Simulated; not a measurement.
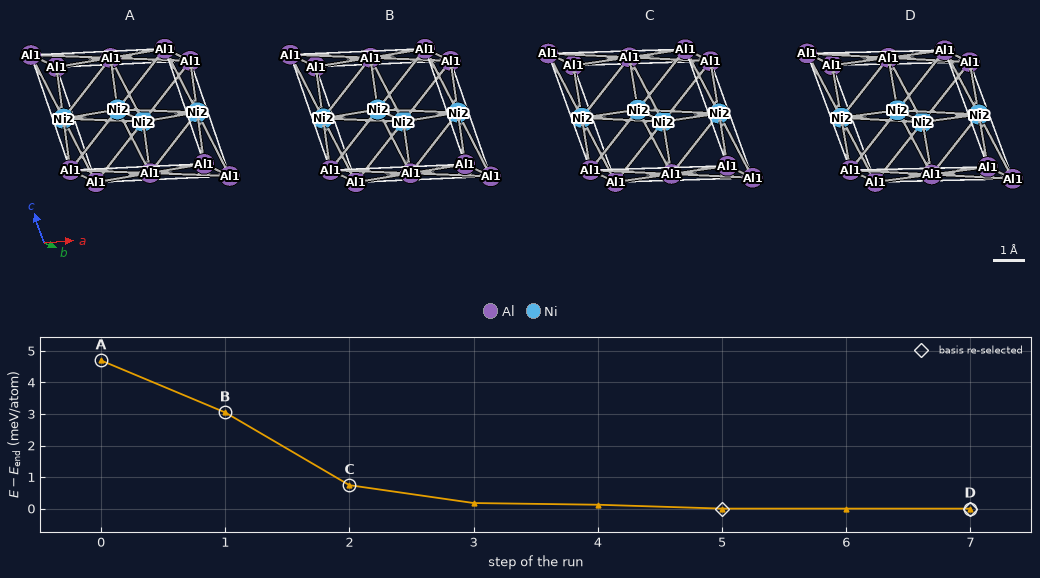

Frames of a relaxation of a crystal of AlNi (built on the database_12 type), marked on the history of the run. A ball-and-stick model of the conventional cell (2 times the calculation's cell), seen from a free direction. Lengths and directions refer to the drawn axes.

Case: structure listed in a database for this formula (C2/m, No. 12).

Computed with DFT PBE, scalar-relativistic, plane waves, PAW. Set-up: plane-wave cutoff 420 eV; k-point mesh 24 × 24 × 14; occupations gaussian; smearing width 0.1 eV; no spin polarisation; cell and atoms relaxed; force threshold 0.01 eV/Å; at most 80 steps.

### What happens along the run?

After 5 accepted moves (7 points after the start) the energy has fallen by 4.7 meV per atom. All forces vanish by symmetry, so only the cell relaxes. The pressure goes from 1.88 to 0.00 GPa. At 2 points the geometry stayed and the basis and grid were re-selected for the new cell (energy shift of 0.1 meV per atom at most each time). The atoms keep their places relative to the cell (all moves are under 0.005 Å). The drawn cell changes as follows: a 4.601 → 4.728 Å (+2.8 %), b 2.789 → 2.732 Å (−2.1 %), c 4.111 → 4.209 Å (+2.4 %), β 109.3° → 112.0°; the volume changes by +1.2 %. Some distances before and after: Al1–Al1 2.789 → 2.732 Å, Ni2–Ni2 2.789 → 2.732 Å, Al1–Al1 (another image) 2.690 → 2.730 Å, Ni2–Ni2 (another image) 2.690 → 2.730 Å. The space group (tolerance 0.01 Å) goes from C2/m (No. 12) to R-3m (No. 166). Energy changes below include the shifts from bases selected anew. From step 0 to 1: volume +0.8 %, energy −1.6 meV per atom. From step 1 to 2: volume +1.0 %, energy −2.3 meV per atom. From step 2 to 7: volume −0.5 %, energy −0.7 meV per atom.

```tsv
step	E − E(0), meV/atom	pressure, GPa	volume, Å³/atom	note
0	0.00	1.88	12.452	
1	-1.65	0.70	12.552	
2	-3.95	-0.79	12.672	
3	-4.52	0.02	12.601	
4	-4.57	0.00	12.602	
5	-4.70	0.02	12.602	same geometry, new basis
6	-4.70	0.00	12.604	
7	-4.70	0.00	12.604	same geometry, new basis
```

The PBE cell relaxation behind this (2 atoms in its input) took 12 min of wall time on one thread (processor not recorded). Command: `dft run input.yaml --threads 1 --pin off --max-ram 2560MiB --backend cpu --events-out ev --progress --plain --runs-dir out`. The program was a development build.
